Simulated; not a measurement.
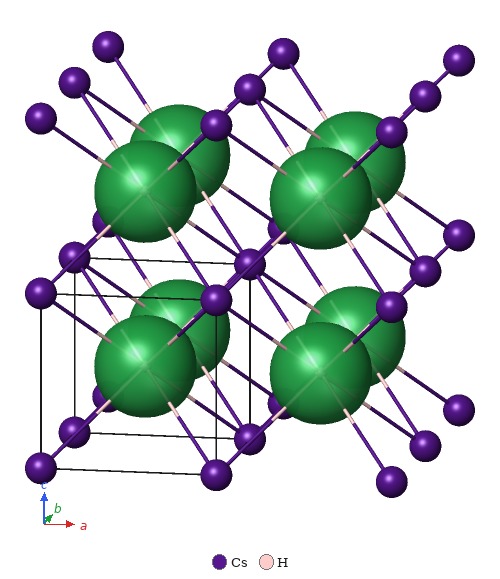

Figure 1: CsH. Deformation density (self-consistent density less superposed neutral spherical atoms): green surfaces at +0.02, none at −0.02 e/Å³, in the conventional cell, repeated, seen slightly off an axis (the regions close to the nuclei are left out). Cores are masked to 1.0 Å (Cs) and 0.4 Å (H).

Space group Pm-3m. The cell comes from a database of computed structures, not from a measurement.

Method: DFT PBE, scalar-relativistic, plane waves, PAW.

In a PAW calculation such maps are meaningful between the atoms, not at the nuclei.

```xyz
2
Lattice="3.8184 0.0000 0.0000 0.0000 3.8184 0.0000 0.0000 0.0000 3.8184" Properties=species:S:1:pos:R:3 pbc="T T T"
Cs    0.0000    0.0000    0.0000
H     1.9092    1.9092    1.9092
```

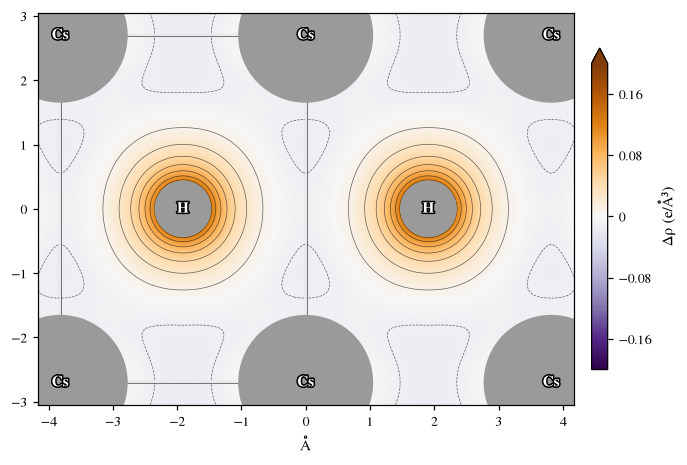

Also shown: a map on the (011̄) plane of the conventional cell, with grey discs over the atomic cores.

**Where does charge go when the atoms form this crystal?**

Cs–H (3.31 Å): Δρ is about zero at the midpoint, so little or no bond charge builds up halfway.
Over the whole cell, outside the masked cores, the largest gain lies at the edge of the masked core of H, and the largest loss, 0.014 e/Å³, lies 1.9 Å from a caesium nucleus and 2.6 Å from a hydrogen one.
The rearranged charge, half the integral of |Δρ|, is about 0.19 e an atom.
Bader charges: Cs +0.73 and H −0.73 e.

The run behind this (2 atoms in its input) took 16 s of wall time on one thread of Arm Neoverse N1, with a peak memory of 0.33 GiB. Command: `dft run input.yaml --threads 1 --pin off --max-ram 2560MiB --backend cpu --events-out ev --progress --plain --runs-dir out`. The host was shared with other jobs. The program was a development build.
